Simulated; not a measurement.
# LuNiC2 (Amm2): notebook

Runs on LuNiC2. Level: PBEsol. Tasks: single point.

Program: an electronic-structure code. These are calculated values, not measurements. Logs are shortened: lines on timing, memory, paths and dates and some standing lists are left out, and cuts for length are marked.

## (1) The crystal as given

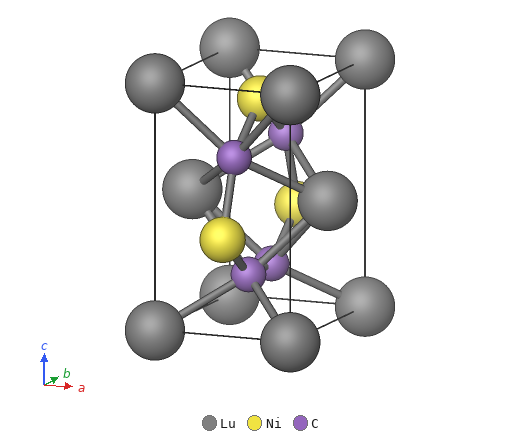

The structure, seen slightly off an axis (lutetium grey, nickel yellow, carbon purple).

The cell is a database's computed one.

## (2) Single point, PBEsol, collinear spin, program default start

The input, input.yaml:

```yaml
crystal:
  lattice:
    - [3.44770319, 0.0, 0.0]
    - [0.0, 2.22836484, 2.95699915]
    - [0.0, -2.22836484, 2.95699915]
  atoms:
    - { symbol: Lu, position: [0.0, 0.99823287, 0.99823287] }
    - { symbol: Ni, position: [0.5, 0.38890523, 0.38890523] }
    - { symbol: C, position: [0.5, 0.54479085, 0.85307206] }
    - { symbol: C, position: [0.5, 0.85307206, 0.54479085] }
hamiltonian:
  xc: pbesol
  pseudopotentials: { kind: paw }
magnetization:
  spin_polarized: true
  initial_magnetization: 0.0
  spin_locking: { lock_magnetization: hard }
kpoints:
  mp_grid: { grid: [7, 6, 6] }
scf:
  occupations: { method: fermi_dirac, width: 0.05 }
  lower_state_search: "off"
output:
  forces: true
  stress: true
  eigenvalues: true
```

Potentials or basis: built-in PAW.

On the command line:

```
$ dft run input.yaml --threads 2 --pin off --max-ram 5632MiB --backend cpu --events-out ev --progress --plain --runs-dir out
```

Log:

```text
Warning: output.stress: scf.convergence.dr2_threshold = 1e-7 eV (the SCF's general default) is looser than the 4e-10 eV advised for a printed stress (1e-10 eV for each atom of the cell: 4). What an SCF threshold leaves in a stress goes as its square root, and in the free energy as the threshold itself, and one threshold admits the most on a small cell: of the crystals measured, under no hybrid functional and no lock of the moments, on runs that ended without the residual-converged pass, on stresses that held no estimate of that error, the worst erred by over 100 MPa in a component at 1e-7 eV an atom and by under 5 at 1e-10. Set scf.convergence.dr2_threshold to 4e-10 eV or tighter. The threshold is an SCF's pass mark: one that does not reach it within its budget of iterations ends unconverged, or closes short of it on a stop that the run arms, and scf.convergence.dr2_threshold's page says what that costs each kind of run
Warning: RAYON_NUM_THREADS=2 ignored (pool sized by the plan → 2); use --threads N
Engine: dft, x86_64-unknown-linux-gnu
Pseudopotentials: kind: paw
Pseudopotential: Lu, paw, valence charge 25, recommended cutoff 420 eV (normal), Lu.paw
Pseudopotential: Ni, paw, valence charge 18, recommended cutoff 420 eV (normal), Ni.paw
Pseudopotential: C, paw, valence charge 4, recommended cutoff 420 eV (normal), C.paw
Functional definition: PBEsol
  exchange = pbesol_x
  correlation = pbesol_c
Crystal: 4 atoms, lattice volume = 45.436 Å³
Basis set: ecut = 420 eV, 893 PW (Γ), exchange–correlation on 48×50×50 points (8 copies of the dense FFT grid, shifted against one another)
Bands: 31, of which v1, the nominal top of the filled ones, is band 26 counted from 1 (25 counted from 0)
Symmetry: 4 space group operations
Space group: Amm2 (ITA 38), of the structure as read, at distance tolerance 3.6e-5 Å
k-points: 52 of 252 (time reversal used)
Non-local potential: Lu, projectors of the file, l = 0: 3, l = 1: 2, l = 2: 2, l = 3: 3
Non-local potential: Ni, projectors of the file, l = 0: 3, l = 1: 2, l = 2: 3, l = 3: 1
Non-local potential: C, projectors of the file, l = 0: 2, l = 1: 2, l = 2: 1
PAW form: soft (Blöchl's): semilocal exchange-correlation on the pseudo side does not see the compensation charge
PAW frozen core: Lu, regenerated for the run's functional, and the local potential with it (the file was generated under x = pbe(κ = 0.804, μ = 0.2195149727645171), c = pbe(β = 0.06672455060314922))
PAW frozen core: Ni, regenerated for the run's functional, and the local potential with it (the file was generated under x = pbe(κ = 0.804, μ = 0.2195149727645171), c = pbe(β = 0.06672455060314922))
PAW frozen core: C, regenerated for the run's functional, and the local potential with it (the file was generated under x = pbe(κ = 0.804, μ = 0.2195149727645171), c = pbe(β = 0.06672455060314922))
PAW one-centre angular grid: Lu, 590 points (default); XC on 64 Gauss nodes
PAW one-centre angular grid: Ni, 590 points (default); XC on 64 Gauss nodes
PAW one-centre angular grid: C, 110 points (default); XC on 64 Gauss nodes
Initial density: superposition of atomic densities (chi_scale 0.1, normalization cell, long waves kept (reshape's long-wave potential 0.00 eV rms))
Initial wavefunctions: pseudopotential atomic-orbital guess
Functional: x = pbesol(κ = 0.804, μ = 0.12345679012345678), c = pbesol(β = 0.046)
SCF iter   1: F=—  HF=-20912.202547 eV  |F-HF|=—  |Δ(HF+E_count)|=         —  Δρ=7.31e-2 (↑7.31e-2 ↓7.31e-2)  dr2=6.46e0  dr2_m=0.00e0  M=0.000 μB ∫|m|=0.000 μB  β_m=0.30  ethr=3.10e-3  ⟨swp⟩=5.3  Hψ=7797  notcnv=0
[... 15 lines left out ...]
SCF iter  14: F=-20911.348417 eV  HF=-20911.348417 eV  |F-HF|=2.23e-8  |Δ(HF+E_count)|=   1.99e-8  Δρ=1.49e-6 (↑1.49e-6 ↓1.49e-6)  dr2=4.83e-9  dr2_m=0.00e0  M=0.000 μB ∫|m|=0.000 μB  ethr=1.96e-10  ⟨swp⟩=11.5  Hψ=9964  notcnv=0
SCF 1 converged in 14 iterations: F = -20911.348417 eV  dr2 = 4.83e-9
SCF converged after 14 iterations
Stability checked in part: among states of this total moment the steps that led to this state did not find it unstable. No probe was made; neither looks for a lower state of another moment (fixed_total_moment; see scf.lower_state_search)
Magnetization: 0.0000 μB (25.5000 up, 25.5000 down)
Absolute magnetization: 0.0000 μB (∫|ρ↑−ρ↓|)
Spin contamination: 0.0000 ħ² per cell (⟨S²⟩ above its minimum at these occupations)
Per-site moments (μB) at R_I (Å): [(0.0, 1.0578613314700311), (0.0, 0.7868032991632538), (0.0, 0.5667444825872413), (0.0, 0.5667444825872413)]
Free energy (F): -20911.348417 eV
Harris-Foulkes:  -20911.348417 eV  (|F-HF|=2.23e-8)
Internal energy: -20911.341695 eV  (E = F + TS)
E sigma→0 (E₀):  -20911.345056 eV
Entropy (-TS):   -0.006721 eV (-1.680 meV/atom)
Fermi energy:    16.841143 (↑ 16.841143, ↓ 16.841143) eV
--- Per-component energies (eV) ---
  E_band       = -189.766971
  E_kinetic    = 883.858322
  E_local      = -10315.125458  (includes V_loc(G=0)·N_el)
  E_nonlocal   = 1267.476472
  E_hartree    = 4322.345544
  E_xc         = -399.521851
  E_vxc        = -489.712724  (∫ρ·V_xc dr)
  E_paw        = -9037.015034  (= ΣΔE_a)
  E_vpaw       = -180.951404  (= ΣTr[D̂ρ^β])
  E_aug_tail   = 0.000570  (compensation charges beyond the density's cutoff)
  E_ewald      = -7634.791918
  E_core_change = 1.431658  (= ΣΔE_core)
  E_smearing   = -0.006721  (= −TS)
  E_closure    = 0.000000  (closes the sum)
  Σ components = -20911.348417   (vs F -20911.348417, Δ=0.00e0)
--- Forces (eV/Å), atoms counted from 1 ---
  atom   1  Lu     0.00000000    -0.00000000     0.02103974
  atom   2  Ni     0.00000000     0.00000000    -0.06011227
  atom   3  C      0.00000000    -0.13750288     0.01952161
  atom   4  C      0.00000000     0.13750288     0.01952161
  max |Σ_I F_I| component: 2.93e-5 eV/Å
--- Stress (GPa, compression-positive) ---
       -2.900118       0.000000      -0.000000
        0.000000      -1.330029      -0.000000
       -0.000000      -0.000000      -2.942383
  P = ⅓ Tr σ = -2.3908 GPa (-23.908 kbar)
--- Band table (eV; the first three rows and the last of 104) ---
  k-point 0 ↑: bands = ["-86.9986", "-47.7591", "-47.6974", "-47.1841", "-39.2560", "-9.9866", "-9.9232", "-9.9006", "0.5687", "8.1132", "9.5510", "11.0297", "11.7414", "11.8698", "11.8943", "11.9538", "11.9795", "12.0144", "12.2237", "13.0374", "13.1114", "14.0938", "14.4532", "14.6031", "15.4603", "17.1778", "17.3334", "18.9990", "20.8000", "20.9754", "21.3833"]
  k-point 1 ↑: bands = ["-86.9986", "-47.7592", "-47.6975", "-47.1840", "-39.2549", "-9.9817", "-9.9630", "-9.9095", "0.7395", "7.7017", "9.7906", "11.2559", "11.7024", "11.8603", "11.9098", "11.9533", "11.9801", "12.0127", "12.2699", "12.8229", "13.2731", "13.9756", "14.1613", "14.4733", "15.2143", "17.1549", "18.0396", "18.8930", "20.7630", "20.9201", "21.5544"]
  k-point 2 ↑: bands = ["-86.9986", "-47.7594", "-47.6977", "-47.1840", "-39.2526", "-10.0588", "-9.9720", "-9.9090", "1.1094", "7.0352", "10.2425", "11.5048", "11.6078", "11.8492", "11.9431", "11.9524", "11.9885", "12.0108", "12.2477", "12.4720", "13.1067", "13.6106", "14.1939", "14.6245", "15.0330", "17.0859", "18.5772", "18.9888", "20.9221", "21.0237", "21.8605"]
  k-point 51 ↓: bands = ["-86.9985", "-47.7594", "-47.6981", "-47.1857", "-39.2369", "-10.2702", "-10.0464", "-9.9808", "1.5657", "8.3514", "9.1201", "10.7638", "11.1880", "11.9210", "11.9437", "11.9538", "11.9562", "11.9615", "11.9897", "12.0195", "12.8457", "13.4204", "14.4788", "14.8162", "15.2716", "16.2115", "18.5379", "21.0284", "22.5555", "22.5961", "23.0681"]
```

Run time: 2.2 s. Hardware: 2 threads of AMD EPYC 9R45 (Zen 5), shared host; peak memory 0.49 GiB.

Results:

| Item | Value |
| --- | --- |
| Free energy | -20911.3484 eV |
| Pressure | -2.4 GPa |
| Largest force | 0.139 eV/Å |
| Net moment | 0.00 μB per cell |
| Absolute moment | 0.00 μB per cell |

Forces in eV/Å, atoms in the order of the input:
```
Lu   0.000  0.000  0.021
Ni   0.000  0.000 -0.060
C    0.000 -0.138  0.020
C    0.000  0.138  0.020
```

Caveat: spin-orbit coupling is left out, which moves the levels of the heavy elements; the total moment is fixed, so each spin has its own Fermi level; the PAW data sets come from PBE, with cores solved anew for the run's functional, which leaves a small shift of forces and pressure; the thresholds are loose for stress.

## (3) Single point, PBEsol, collinear spin, ferromagnetic start

Changes to input.yaml since step 2:

```diff
@@ -7,3 +7,3 @@
     - { symbol: Lu, position: [0.0, 0.99823287, 0.99823287] }
-    - { symbol: Ni, position: [0.5, 0.38890523, 0.38890523] }
+    - { symbol: Ni, position: [0.5, 0.38890523, 0.38890523], spin: 0.2 }
     - { symbol: C, position: [0.5, 0.54479085, 0.85307206] }
@@ -15,3 +15,3 @@
   spin_polarized: true
-  initial_magnetization: 0.0
+  initial_magnetization: 0.2
   spin_locking: { lock_magnetization: hard }
@@ -26 +26,5 @@
   eigenvalues: true
+  write_density: true
+  write_potential: true
+  elf: true
+  volumetric_format: npy
```

Potentials or basis: built-in PAW.

On the command line:

```
$ dft run input.yaml --threads 2 --pin off --max-ram 5632MiB --backend cpu --events-out ev --progress --plain --runs-dir out
```

Log:

```text
Warning: output.stress: scf.convergence.dr2_threshold = 1e-7 eV (the SCF's general default) is looser than the 4e-10 eV advised for a printed stress (1e-10 eV for each atom of the cell: 4). What an SCF threshold leaves in a stress goes as its square root, and in the free energy as the threshold itself, and one threshold admits the most on a small cell: of the crystals measured, under no hybrid functional and no lock of the moments, on runs that ended without the residual-converged pass, on stresses that held no estimate of that error, the worst erred by over 100 MPa in a component at 1e-7 eV an atom and by under 5 at 1e-10. Set scf.convergence.dr2_threshold to 4e-10 eV or tighter. The threshold is an SCF's pass mark: one that does not reach it within its budget of iterations ends unconverged, or closes short of it on a stop that the run arms, and scf.convergence.dr2_threshold's page says what that costs each kind of run
Warning: RAYON_NUM_THREADS=2 ignored (pool sized by the plan → 2); use --threads N
[... 1 set-up line as earlier in the session ...]
[... 86 lines left out ...]
  k-point 1 ↑: bands = ["-87.0444", "-47.7992", "-47.7352", "-47.2407", "-39.2552", "-9.9787", "-9.9723", "-9.9183", "0.7273", "7.6827", "9.7775", "11.2515", "11.6997", "11.8645", "11.9130", "11.9577", "11.9809", "12.0140", "12.2702", "12.8024", "13.2329", "13.9586", "14.1174", "14.4372", "15.1932", "17.1205", "18.0117", "18.8604", "20.7401", "20.9070", "21.5198"]
  k-point 2 ↑: bands = ["-87.0444", "-47.7994", "-47.7355", "-47.2406", "-39.2529", "-10.0684", "-9.9690", "-9.9179", "1.0977", "7.0197", "10.2280", "11.5005", "11.5982", "11.8517", "11.9472", "11.9569", "11.9895", "12.0117", "12.2421", "12.4571", "13.0950", "13.5700", "14.1543", "14.5855", "15.0138", "17.0494", "18.5432", "18.9621", "20.9084", "21.0007", "21.8277"]
  k-point 51 ↓: bands = ["-86.9414", "-47.6994", "-47.6295", "-47.1492", "-39.2226", "-10.2481", "-10.0272", "-9.9670", "1.5782", "8.3759", "9.1340", "10.7904", "11.2119", "11.9319", "11.9528", "11.9640", "11.9653", "11.9693", "11.9976", "12.0265", "12.9069", "13.4576", "14.5153", "14.8465", "15.3087", "16.2315", "18.5806", "21.0562", "22.5897", "22.6285", "23.0940"]
```

rho_z.tsv:

```text
# z_ang	rho[e/angstrom^3]	rho_spin[e/angstrom^3]
# format = dft-planar-average/11
# lattice	3.447703190	0.000000000	0.000000000
# lattice	0.000000000	2.228364840	2.956999150
# lattice	0.000000000	-2.228364840	2.956999150
# sites	4
# site	71	0.000000000	0.000000000	5.903547496
# site	28	1.723851595	0.000000000	2.299984869
# site	6	1.723851595	-0.686963009	4.133479437
# site	6	1.723851595	0.686963009	4.133479437
0.000000	2.390141e0	3.685666e-3
0.148105	2.118589e0	3.106808e-3
0.296210	1.569495e0	2.504606e-3
0.444315	1.022399e0	2.116499e-3
0.592420	6.482697e-1	2.029235e-3
0.740526	4.872285e-1	2.292273e-3
[... 17 lines left out ...]
3.406418	1.736202e0	4.209186e-3
3.554523	2.221550e0	4.036581e-3
```

v_z.tsv:

```text
# z_ang	v_es[eV]	v_tot_up[eV]	v_tot_dn[eV]
# format = dft-planar-average/11
# xc	pbesol
# density_cutoff_ev	1680
# datasets	Lu=:simpson_from_first_knot:soft:shift=-1045822	Ni=:simpson_from_first_knot:soft:shift=-1124341	C=:simpson_from_first_knot:soft:shift=-124771
# lattice	3.447703190	0.000000000	0.000000000
# lattice	0.000000000	2.228364840	2.956999150
# lattice	0.000000000	-2.228364840	2.956999150
# sites	4
# site	71	0.000000000	0.000000000	5.903547496
# site	28	1.723851595	0.000000000	2.299984869
# site	6	1.723851595	-0.686963009	4.133479437
# site	6	1.723851595	0.686963009	4.133479437
0.000000	1.056065e0	-1.254280e1	-1.247625e1
0.148105	2.618431e0	-1.062869e1	-1.056963e1
0.296210	4.467188e0	-8.279552e0	-8.231458e0
0.444315	6.515496e0	-5.686549e0	-5.649226e0
0.592420	8.283001e0	-3.396049e0	-3.364778e0
0.740526	9.296922e0	-2.061456e0	-2.032365e0
[... 17 lines left out ...]
3.406418	-5.423380e-2	-1.364701e1	-1.357895e1
3.554523	3.168246e-2	-1.368903e1	-1.361952e1
```

It took 5.2 s on 2 threads of AMD EPYC 9R45 (Zen 5), shared host; peak memory 0.52 GiB.

What came out:

```yaml
Free_energy: -20911.3287 eV
Pressure: -2.3 GPa
Largest_force: 0.147 eV/Å
Net_moment: 0.20 μB per cell
Absolute_moment: 0.20 μB per cell
Site_moments: Lu +0.03; Ni +0.08; C +0.01 μB
```

Forces on the atoms (eV/Å):
```
Lu   0.000  0.000  0.071
Ni   0.000  0.000 -0.060
C    0.000 -0.147 -0.005
C    0.000  0.147 -0.005
```

Stress tensor (GPa, compression positive):
```
-2.95  0.00  0.00
 0.00 -1.39  0.00
 0.00  0.00 -2.48
```

Axes a, b and c in the maps are those of the conventional cell.

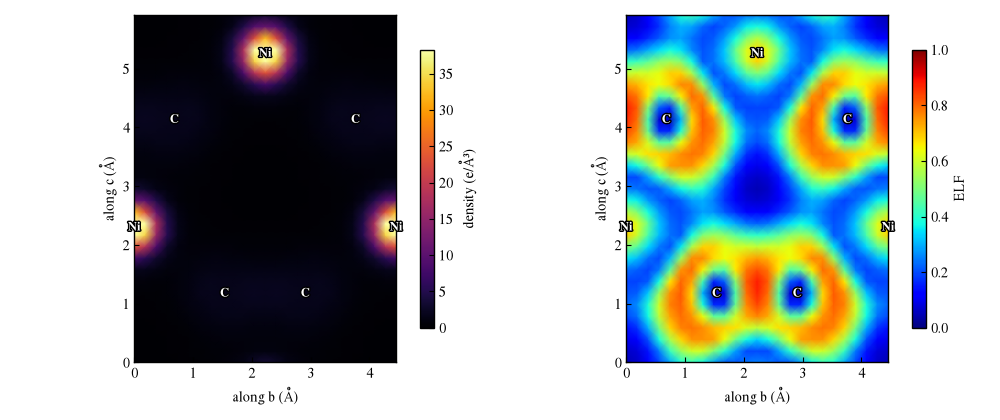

Density (left) and ELF (right) in the bc plane at x = 0.500 (fractional), which holds Ni and C. Only atoms in the plane are labelled; the density scale stops at 38.29 e/Å³. Both are smooth pseudo-fields of the valence electrons: close to the nuclei they are not physical.

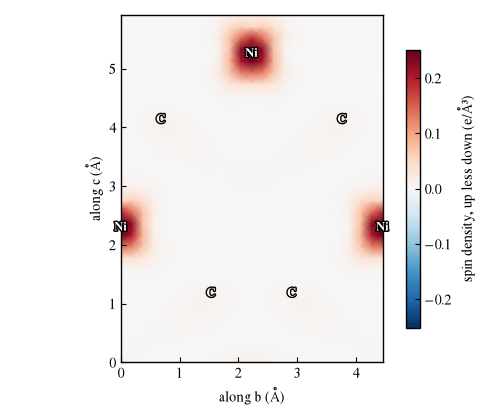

Spin density in the bc plane at x = 0.500 (fractional), which holds Ni and C.

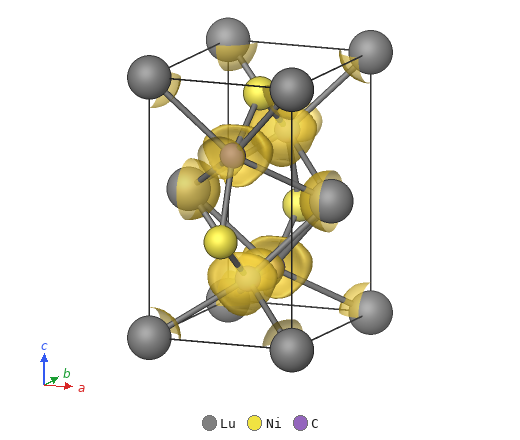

Surface of ELF = 0.76, just under the lower of the main maxima, in one cell; it is cut at the cell's faces.

The highest ELF values outside the cores: 0.88 on the C–C line, 0.7 Å from C; 0.82 beside C, off the lines to its neighbours, 0.6 Å from C.

Caveat: spin-orbit coupling is left out, which moves the levels of the heavy elements; the total moment is fixed, so each spin has its own Fermi level; the PAW data sets come from PBE, with cores solved anew for the run's functional, which leaves a small shift of forces and pressure; the thresholds are loose for stress.

(Part 1 of 2 ends here.)
